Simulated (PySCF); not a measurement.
**Pd: density-of-states run (part 2 of 3)**

Continued. System: Pd (1 atom in the cell). Method: Kohn-Sham DFT of a periodic cell in Gaussian orbitals, PBEsol, DZVP-MOLOPT-SR/GTH-PBE, no spin polarisation (PySCF 2.14.0); 12×12×12 k-mesh, fermi-dirac of 0.05 eV. The structure derives from an entry of the Crystallography Open Database.

Geometry of the input (Å; fractional positions):
```
0.0000  1.9465  1.9465
1.9465  0.0000  1.9465
1.9465  1.9465  0.0000
Pd 0.0000  0.0000  0.0000
```

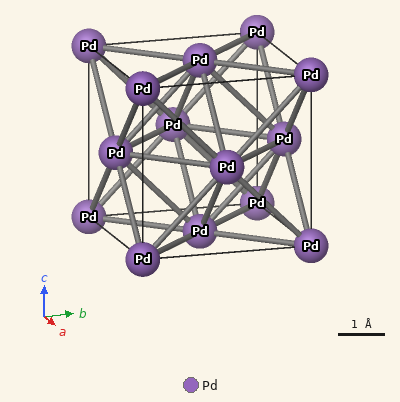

*The input geometry (ball-and-stick view of the cell 4 times as large as that of the calculation, set on its symmetry axes, seen slightly off an axis). An atom can appear more than once, as a periodic image.*

Output, continued:
```
WARN: Occupied band above Fermi level:
k=72, mo_e=[-2.522173 -1.117816 -1.104835 -1.104835  0.535926  0.62613   0.62613
  0.732968  0.732968  0.765871  1.003911  1.602197  1.602197  1.861966
  1.861966  2.387019  2.387019  2.495548  2.657516  2.657516  2.854711
  2.87083   3.256557  3.256557  4.591682], mo_occ=[2.       2.       2.       2.       2.       2.       2.       1.012549
 1.012543 0.       0.       0.       0.       0.       0.       0.
 0.       0.       0.       0.       0.       0.       0.       0.
 0.      ]

WARN: Occupied band above Fermi level:
k=91, mo_e=[-2.521741 -1.116076 -1.107954 -1.107952  0.539021  0.548074  0.729154
  0.733108  0.733108  0.801305  1.204473  1.2789    1.2789    1.567192
  2.15595   2.216095  2.422139  2.42214   2.529881  2.600056  2.789161
  2.789161  3.301979  3.387833  3.387833], mo_occ=[2.       2.       2.       2.       2.       2.       1.781987 0.97441
 0.97435  0.       0.       0.       0.       0.       0.       0.
 0.       0.       0.       0.       0.       0.       0.       0.
 0.      ]

WARN: Occupied band above Fermi level:
k=210, mo_e=[-2.521731 -1.115716 -1.108527 -1.107893  0.546907  0.554913  0.692058
  0.723567  0.733009  0.845183  1.208422  1.243576  1.258406  1.622557
  1.941733  2.177033  2.421531  2.468274  2.531808  2.532179  2.730082
  2.770903  3.25947   3.390045  4.122679], mo_occ=[2.       2.       2.       2.       2.       2.       2.       1.98837
 1.001364 0.       0.       0.       0.       0.       0.       0.
 0.       0.       0.       0.       0.       0.       0.       0.
 0.      ]

WARN: Occupied band above Fermi level:
k=212, mo_e=[-2.521623 -1.114327 -1.111565 -1.107495  0.561796  0.580305  0.649278
  0.695452  0.732979  1.002821  1.054029  1.145208  1.305849  1.810384
  1.982525  2.085399  2.367163  2.469326  2.499647  2.560729  2.603505
  2.783976  2.942699  3.391002  4.372029], mo_occ=[2.      2.      2.      2.      2.      2.      2.      2.      1.00957
 0.      0.      0.      0.      0.      0.      0.      0.      0.
 0.      0.      0.      0.      0.      0.      0.     ]

WARN: Occupied band above Fermi level:
k=221, mo_e=[-2.521731 -1.115716 -1.108527 -1.107893  0.546907  0.554913  0.692058
  0.723567  0.733009  0.845183  1.208422  1.243576  1.258406  1.622557
  1.941733  2.177033  2.421531  2.468274  2.531808  2.532179  2.730082
  2.770903  3.25947   3.390045  4.122679], mo_occ=[2.       2.       2.       2.       2.       2.       2.       1.98837
 1.001364 0.       0.       0.       0.       0.       0.       0.
 0.       0.       0.       0.       0.       0.       0.       0.
 0.      ]

WARN: Occupied band above Fermi level:
k=236, mo_e=[-2.521731 -1.115716 -1.108527 -1.107893  0.546907  0.554913  0.692058
  0.723567  0.733009  0.845183  1.208422  1.243576  1.258406  1.622557
  1.941733  2.177033  2.421531  2.468274  2.531808  2.532179  2.730082
  2.770903  3.25947   3.390045  4.122679], mo_occ=[2.       2.       2.       2.       2.       2.       2.       1.98837
 1.001364 0.       0.       0.       0.       0.       0.       0.
 0.       0.       0.       0.       0.       0.       0.       0.
 0.      ]

WARN: Occupied band above Fermi level:
k=245, mo_e=[-2.521623 -1.114327 -1.111565 -1.107495  0.561796  0.580305  0.649278
  0.695452  0.732979  1.002821  1.054029  1.145208  1.305849  1.810384
  1.982525  2.085399  2.367163  2.469326  2.499647  2.560729  2.603505
  2.783976  2.942699  3.391002  4.372029], mo_occ=[2.      2.      2.      2.      2.      2.      2.      2.      1.00957
 0.      0.      0.      0.      0.      0.      0.      0.      0.
 0.      0.      0.      0.      0.      0.      0.     ]

WARN: Occupied band above Fermi level:
k=247, mo_e=[-2.521731 -1.115716 -1.108527 -1.107893  0.546907  0.554913  0.692058
  0.723567  0.733009  0.845183  1.208422  1.243576  1.258406  1.622557
  1.941733  2.177033  2.421531  2.468274  2.531808  2.532179  2.730082
  2.770903  3.25947   3.390045  4.122679], mo_occ=[2.       2.       2.       2.       2.       2.       2.       1.98837
 1.001364 0.       0.       0.       0.       0.       0.       0.
 0.       0.       0.       0.       0.       0.       0.       0.
 0.      ]

WARN: Occupied band above Fermi level:
k=524, mo_e=[-2.521623 -1.114327 -1.111565 -1.107495  0.561796  0.580305  0.649278
  0.695452  0.732979  1.002821  1.054029  1.145208  1.305849  1.810384
  1.982525  2.085399  2.367163  2.469326  2.499647  2.560729  2.603505
  2.783976  2.942699  3.391002  4.372029], mo_occ=[2.      2.      2.      2.      2.      2.      2.      2.      1.00957
 0.      0.      0.      0.      0.      0.      0.      0.      0.
 0.      0.      0.      0.      0.      0.      0.     ]

WARN: Occupied band above Fermi level:
k=535, mo_e=[-2.521623 -1.114327 -1.111565 -1.107495  0.561796  0.580305  0.649278
  0.695452  0.732979  1.002821  1.054029  1.145208  1.305849  1.810384
  1.982525  2.085399  2.367163  2.469326  2.499647  2.560729  2.603505
  2.783976  2.942699  3.391002  4.372029], mo_occ=[2.      2.      2.      2.      2.      2.      2.      2.      1.00957
 0.      0.      0.      0.      0.      0.      0.      0.      0.
 0.      0.      0.      0.      0.      0.      0.     ]

WARN: Occupied band above Fermi level:
k=645, mo_e=[-2.521623 -1.114327 -1.111565 -1.107495  0.561796  0.580305  0.649278
  0.695452  0.732979  1.002821  1.054029  1.145208  1.305849  1.810384
  1.982525  2.085399  2.367163  2.469326  2.499647  2.560729  2.603505
  2.783976  2.942699  3.391002  4.372029], mo_occ=[2.      2.      2.      2.      2.      2.      2.      2.      1.00957
 0.      0.      0.      0.      0.      0.      0.      0.      0.
 0.      0.      0.      0.      0.      0.      0.     ]

WARN: Occupied band above Fermi level:
k=647, mo_e=[-2.521731 -1.115716 -1.108527 -1.107893  0.546907  0.554913  0.692058
  0.723567  0.733009  0.845183  1.208422  1.243576  1.258406  1.622557
  1.941733  2.177033  2.421531  2.468274  2.531808  2.532179  2.730082
  2.770903  3.25947   3.390045  4.122679], mo_occ=[2.       2.       2.       2.       2.       2.       2.       1.98837
 1.001364 0.       0.       0.       0.       0.       0.       0.
 0.       0.       0.       0.       0.       0.       0.       0.
 0.      ]

WARN: Occupied band above Fermi level:
k=671, mo_e=[-2.521623 -1.114327 -1.111565 -1.107495  0.561796  0.580305  0.649278
  0.695452  0.732979  1.002821  1.054029  1.145208  1.305849  1.810384
  1.982525  2.085399  2.367163  2.469326  2.499647  2.560729  2.603505
  2.783976  2.942699  3.391002  4.372029], mo_occ=[2.      2.      2.      2.      2.      2.      2.      2.      1.00957
 0.      0.      0.      0.      0.      0.      0.      0.      0.
 0.      0.      0.      0.      0.      0.      0.     ]

WARN: Occupied band above Fermi level:
k=689, mo_e=[-2.521623 -1.114327 -1.111565 -1.107495  0.561796  0.580305  0.649278
  0.695452  0.732979  1.002821  1.054029  1.145208  1.305849  1.810384
  1.982525  2.085399  2.367163  2.469326  2.499647  2.560729  2.603505
  2.783976  2.942699  3.391002  4.372029], mo_occ=[2.      2.      2.      2.      2.      2.      2.      2.      1.00957
 0.      0.      0.      0.      0.      0.      0.      0.      0.
 0.      0.      0.      0.      0.      0.      0.     ]

WARN: Occupied band above Fermi level:
k=713, mo_e=[-2.521731 -1.115716 -1.108527 -1.107893  0.546907  0.554913  0.692058
  0.723567  0.733009  0.845183  1.208422  1.243576  1.258406  1.622557
  1.941733  2.177033  2.421531  2.468274  2.531808  2.532179  2.730082
  2.770903  3.25947   3.390045  4.122679], mo_occ=[2.       2.       2.       2.       2.       2.       2.       1.98837
 1.001364 0.       0.       0.       0.       0.       0.       0.
 0.       0.       0.       0.       0.       0.       0.       0.
 0.      ]

WARN: Occupied band above Fermi level:
k=715, mo_e=[-2.521623 -1.114327 -1.111565 -1.107495  0.561796  0.580305  0.649278
  0.695452  0.732979  1.002821  1.054029  1.145208  1.305849  1.810384
  1.982525  2.085399  2.367163  2.469326  2.499647  2.560729  2.603505
  2.783976  2.942699  3.391002  4.372029], mo_occ=[2.      2.      2.      2.      2.      2.      2.      2.      1.00957
 0.      0.      0.      0.      0.      0.      0.      0.      0.
 0.      0.      0.      0.      0.      0.      0.     ]

WARN: Occupied band above Fermi level:
k=725, mo_e=[-2.521741 -1.116076 -1.107954 -1.107952  0.539021  0.548074  0.729154
  0.733108  0.733108  0.801305  1.204473  1.2789    1.2789    1.567192
  2.15595   2.216095  2.422139  2.42214   2.529881  2.600056  2.789161
  2.789161  3.301979  3.387833  3.387833], mo_occ=[2.       2.       2.       2.       2.       2.       1.781987 0.97441
 0.97435  0.       0.       0.       0.       0.       0.       0.
 0.       0.       0.       0.       0.       0.       0.       0.
 0.      ]

WARN: Occupied band above Fermi level:
k=738, mo_e=[-2.521731 -1.115716 -1.108527 -1.107893  0.546907  0.554913  0.692058
  0.723567  0.733009  0.845183  1.208422  1.243576  1.258406  1.622557
  1.941733  2.177033  2.421531  2.468274  2.531808  2.532179  2.730082
  2.770903  3.25947   3.390045  4.122679], mo_occ=[2.       2.       2.       2.       2.       2.       2.       1.98837
 1.001364 0.       0.       0.       0.       0.       0.       0.
 0.       0.       0.       0.       0.       0.       0.       0.
 0.      ]

WARN: Occupied band above Fermi level:
k=740, mo_e=[-2.521623 -1.114327 -1.111565 -1.107495  0.561796  0.580305  0.649278
  0.695452  0.732979  1.002821  1.054029  1.145208  1.305849  1.810384
  1.982525  2.085399  2.367163  2.469326  2.499647  2.560729  2.603505
  2.783976  2.942699  3.391002  4.372029], mo_occ=[2.      2.      2.      2.      2.      2.      2.      2.      1.00957
 0.      0.      0.      0.      0.      0.      0.      0.      0.
 0.      0.      0.      0.      0.      0.      0.     ]

WARN: Occupied band above Fermi level:
k=777, mo_e=[-2.521623 -1.114327 -1.111565 -1.107495  0.561796  0.580305  0.649278
  0.695452  0.732979  1.002821  1.054029  1.145208  1.305849  1.810384
  1.982525  2.085399  2.367163  2.469326  2.499647  2.560729  2.603505
  2.783976  2.942699  3.391002  4.372029], mo_occ=[2.      2.      2.      2.      2.      2.      2.      2.      1.00957
 0.      0.      0.      0.      0.      0.      0.      0.      0.
 0.      0.      0.      0.      0.      0.      0.     ]

WARN: Occupied band above Fermi level:
k=779, mo_e=[-2.521731 -1.115716 -1.108527 -1.107893  0.546907  0.554913  0.692058
  0.723567  0.733009  0.845183  1.208422  1.243576  1.258406  1.622557
  1.941733  2.177033  2.421531  2.468274  2.531808  2.532179  2.730082
  2.770903  3.25947   3.390045  4.122679], mo_occ=[2.       2.       2.       2.       2.       2.       2.       1.98837
 1.001364 0.       0.       0.       0.       0.       0.       0.
 0.       0.       0.       0.       0.       0.       0.       0.
 0.      ]

WARN: Occupied band above Fermi level:
k=780, mo_e=[-2.521741 -1.116076 -1.107954 -1.107952  0.539021  0.548074  0.729154
  0.733108  0.733108  0.801305  1.204473  1.2789    1.2789    1.567192
  2.15595   2.216095  2.422139  2.42214   2.529881  2.600056  2.789161
  2.789161  3.301979  3.387833  3.387833], mo_occ=[2.       2.       2.       2.       2.       2.       1.781987 0.97441
 0.97435  0.       0.       0.       0.       0.       0.       0.
 0.       0.       0.       0.       0.       0.       0.       0.
 0.      ]

WARN: Occupied band above Fermi level:
k=793, mo_e=[-2.521731 -1.115716 -1.108527 -1.107893  0.546907  0.554913  0.692058
  0.723567  0.733009  0.845183  1.208422  1.243576  1.258406  1.622557
  1.941733  2.177033  2.421531  2.468274  2.531808  2.532179  2.730082
  2.770903  3.25947   3.390045  4.122679], mo_occ=[2.       2.       2.       2.       2.       2.       2.       1.98837
 1.001364 0.       0.       0.       0.       0.       0.       0.
 0.       0.       0.       0.       0.       0.       0.       0.
 0.      ]

WARN: Occupied band above Fermi level:
k=817, mo_e=[-2.521623 -1.114327 -1.111565 -1.107495  0.561796  0.580305  0.649278
  0.695452  0.732979  1.002821  1.054029  1.145208  1.305849  1.810384
  1.982525  2.085399  2.367163  2.469326  2.499647  2.560729  2.603505
  2.783976  2.942699  3.391002  4.372029], mo_occ=[2.      2.      2.      2.      2.      2.      2.      2.      1.00957
 0.      0.      0.      0.      0.      0.      0.      0.      0.
 0.      0.      0.      0.      0.      0.      0.     ]

WARN: Occupied band above Fermi level:
k=832, mo_e=[-2.521623 -1.114327 -1.111565 -1.107495  0.561796  0.580305  0.649278
  0.695452  0.732979  1.002821  1.054029  1.145208  1.305849  1.810384
  1.982525  2.085399  2.367163  2.469326  2.499647  2.560729  2.603505
  2.783976  2.942699  3.391002  4.372029], mo_occ=[2.      2.      2.      2.      2.      2.      2.      2.      1.00957
 0.      0.      0.      0.      0.      0.      0.      0.      0.
 0.      0.      0.      0.      0.      0.      0.     ]

WARN: Occupied band above Fermi level:
k=856, mo_e=[-2.521731 -1.115716 -1.108527 -1.107893  0.546907  0.554913  0.692058
  0.723567  0.733009  0.845183  1.208422  1.243576  1.258406  1.622557
  1.941733  2.177033  2.421531  2.468274  2.531808  2.532179  2.730082
  2.770903  3.25947   3.390045  4.122679], mo_occ=[2.       2.       2.       2.       2.       2.       2.       1.98837
 1.001364 0.       0.       0.       0.       0.       0.       0.
 0.       0.       0.       0.       0.       0.       0.       0.
 0.      ]

WARN: Occupied band above Fermi level:
k=864, mo_e=[-2.522173 -1.117816 -1.104835 -1.104835  0.535926  0.62613   0.62613
  0.732968  0.732968  0.765871  1.003911  1.602197  1.602197  1.861966
  1.861966  2.387019  2.387019  2.495548  2.657516  2.657516  2.854711
  2.87083   3.256557  3.256557  4.591682], mo_occ=[2.       2.       2.       2.       2.       2.       2.       1.012549
 1.012543 0.       0.       0.       0.       0.       0.       0.
 0.       0.       0.       0.       0.       0.       0.       0.
 0.      ]

WARN: Occupied band above Fermi level:
k=881, mo_e=[-2.521731 -1.115716 -1.108527 -1.107893  0.546907  0.554913  0.692058
  0.723567  0.733009  0.845183  1.208422  1.243576  1.258406  1.622557
  1.941733  2.177033  2.421531  2.468274  2.531808  2.532179  2.730082
  2.770903  3.25947   3.390045  4.122679], mo_occ=[2.       2.       2.       2.       2.       2.       2.       1.98837
 1.001364 0.       0.       0.       0.       0.       0.       0.
 0.       0.       0.       0.       0.       0.       0.       0.
 0.      ]

WARN: Occupied band above Fermi level:
k=925, mo_e=[-2.521731 -1.115716 -1.108527 -1.107893  0.546907  0.554913  0.692058
  0.723567  0.733009  0.845183  1.208422  1.243576  1.258406  1.622557
  1.941733  2.177033  2.421531  2.468274  2.531808  2.532179  2.730082
  2.770903  3.25947   3.390045  4.122679], mo_occ=[2.       2.       2.       2.       2.       2.       2.       1.98837
 1.001364 0.       0.       0.       0.       0.       0.       0.
 0.       0.       0.       0.       0.       0.       0.       0.
 0.      ]

WARN: Occupied band above Fermi level:
k=942, mo_e=[-2.522173 -1.117816 -1.104835 -1.104835  0.535926  0.62613   0.62613
  0.732968  0.732968  0.765871  1.003911  1.602197  1.602197  1.861966
  1.861966  2.387019  2.387019  2.495548  2.657516  2.657516  2.854711
  2.87083   3.256557  3.256557  4.591682], mo_occ=[2.       2.       2.       2.       2.       2.       2.       1.012549
 1.012543 0.       0.       0.       0.       0.       0.       0.
 0.       0.       0.       0.       0.       0.       0.       0.
 0.      ]

WARN: Occupied band above Fermi level:
k=959, mo_e=[-2.521731 -1.115716 -1.108527 -1.107893  0.546907  0.554913  0.692058
  0.723567  0.733009  0.845183  1.208422  1.243576  1.258406  1.622557
  1.941733  2.177033  2.421531  2.468274  2.531808  2.532179  2.730082
  2.770903  3.25947   3.390045  4.122679], mo_occ=[2.       2.       2.       2.       2.       2.       2.       1.98837
 1.001364 0.       0.       0.       0.       0.       0.       0.
 0.       0.       0.       0.       0.       0.       0.       0.
 0.      ]

WARN: Occupied band above Fermi level:
k=1003, mo_e=[-2.521731 -1.115716 -1.108527 -1.107893  0.546907  0.554913  0.692058
  0.723567  0.733009  0.845183  1.208422  1.243576  1.258406  1.622557
  1.941733  2.177033  2.421531  2.468274  2.531808  2.532179  2.730082
  2.770903  3.25947   3.390045  4.122679], mo_occ=[2.       2.       2.       2.       2.       2.       2.       1.98837
 1.001364 0.       0.       0.       0.       0.       0.       0.
 0.       0.       0.       0.       0.       0.       0.       0.
 0.      ]

WARN: Occupied band above Fermi level:
k=1015, mo_e=[-2.521741 -1.116076 -1.107954 -1.107952  0.539021  0.548074  0.729154
  0.733108  0.733108  0.801305  1.204473  1.2789    1.2789    1.567192
  2.15595   2.216095  2.422139  2.42214   2.529881  2.600056  2.789161
  2.789161  3.301979  3.387833  3.387833], mo_occ=[2.       2.       2.       2.       2.       2.       1.781987 0.97441
 0.97435  0.       0.       0.       0.       0.       0.       0.
 0.       0.       0.       0.       0.       0.       0.       0.
 0.      ]

WARN: Occupied band above Fermi level:
k=1028, mo_e=[-2.521731 -1.115716 -1.108527 -1.107893  0.546907  0.554913  0.692058
  0.723567  0.733009  0.845183  1.208422  1.243576  1.258406  1.622557
  1.941733  2.177033  2.421531  2.468274  2.531808  2.532179  2.730082
  2.770903  3.25947   3.390045  4.122679], mo_occ=[2.       2.       2.       2.       2.       2.       2.       1.98837
 1.001364 0.       0.       0.       0.       0.       0.       0.
 0.       0.       0.       0.       0.       0.       0.       0.
 0.      ]

WARN: Occupied band above Fermi level:
k=1052, mo_e=[-2.521623 -1.114327 -1.111565 -1.107495  0.561796  0.580305  0.649278
  0.695452  0.732979  1.002821  1.054029  1.145208  1.305849  1.810384
  1.982525  2.085399  2.367163  2.469326  2.499647  2.560729  2.603505
  2.783976  2.942699  3.391002  4.372029], mo_occ=[2.      2.      2.      2.      2.      2.      2.      2.      1.00957
 0.      0.      0.      0.      0.      0.      0.      0.      0.
 0.      0.      0.      0.      0.      0.      0.     ]

WARN: Occupied band above Fermi level:
k=1067, mo_e=[-2.521623 -1.114327 -1.111565 -1.107495  0.561796  0.580305  0.649278
  0.695452  0.732979  1.002821  1.054029  1.145208  1.305849  1.810384
  1.982525  2.085399  2.367163  2.469326  2.499647  2.560729  2.603505
  2.783976  2.942699  3.391002  4.372029], mo_occ=[2.      2.      2.      2.      2.      2.      2.      2.      1.00957
 0.      0.      0.      0.      0.      0.      0.      0.      0.
 0.      0.      0.      0.      0.      0.      0.     ]
```

A run of the PySCF calculation behind this took 2 min on 4 threads of Intel Xeon 6975P-C (Granite Rapids). The host was shared, so the time is rough.
